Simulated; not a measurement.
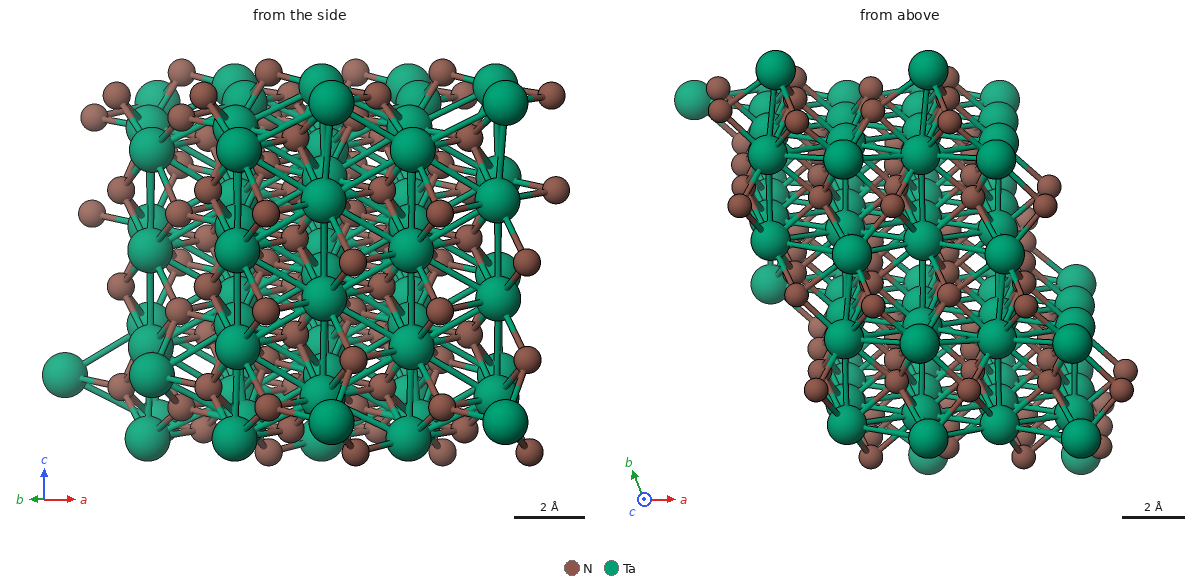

A ball-and-stick picture of a periodic slab, seen from the side and from above. The surface normal points up in side views; the vacuum is left out. 2×2 cells are drawn in the plane, with atoms at the edges repeated.

The cell holds 16 Ta, 17 N. The slab was cut from bulk TaN (P6_3/mmc).

### What height do the atoms span?

About 11 Å from the lowest to the highest atom.

### Which lattice plane is parallel to the surface?

(1 1 1).

The model was built from a structure based on an entry of the Crystallography Open Database, from which, or from its relaxed cell, a slab was cut. The atoms were relaxed in a fixed cell with the program, DFT PBEsol, scalar-relativistic, plane waves, PAW.

Time and hardware: the PBEsol relaxation behind this needed 8.7 min of wall time on 4 threads of Intel Xeon 6975P-C (Granite Rapids). Shared host; development build.
